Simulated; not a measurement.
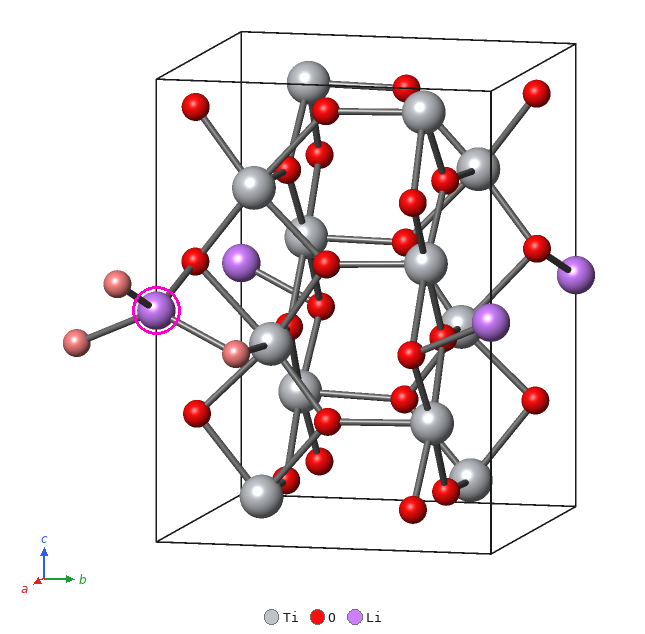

Shown here is a ball-and-stick view of the crystal, taken slightly off an axis. Thin lines show the simulation cell, with boundary atoms drawn in all their periodic places. The neighbours of the ringed atom that lie outside the box are added in fainter colours.

The box has a = 6.567 Å, b = 6.567 Å, c = 8.892 Å, α = 90.00°, β = 90.00°, γ = 90.00°.

The composition is LiTi$_{12}$O$_{24}$.

### What lies around Ti?

Six O in a distorted octahedral arrangement at about 1.8 to 2.1 Å. Some metal-metal contacts may not be counted.

### Look at the ringed atom: what is it and what does it bond to?

It is the only lithium atom in the cell, bonded to four O at about 1.8 Å.

### What is the topology of the bonding, in broad terms?

The bonds build a three-dimensional framework.

The initial geometry was a structure listed in the Materials Project, repeated into a supercell with a point defect put in. Later steps of the study changed the cell or its atoms. It was run through an electronic-structure code as a DFT input.

Cost: the PBE path search behind this (37 atoms in its input) took 2.8 min (wall time) on 4 threads of Arm Neoverse V2, with a peak memory of 1.8 GiB. Command: `dft run input.yaml --threads 4 --pin off --max-ram 10240MiB --backend cpu --events-out ev --progress --plain --runs-dir out`. The host was shared with other jobs. The program was a development build.
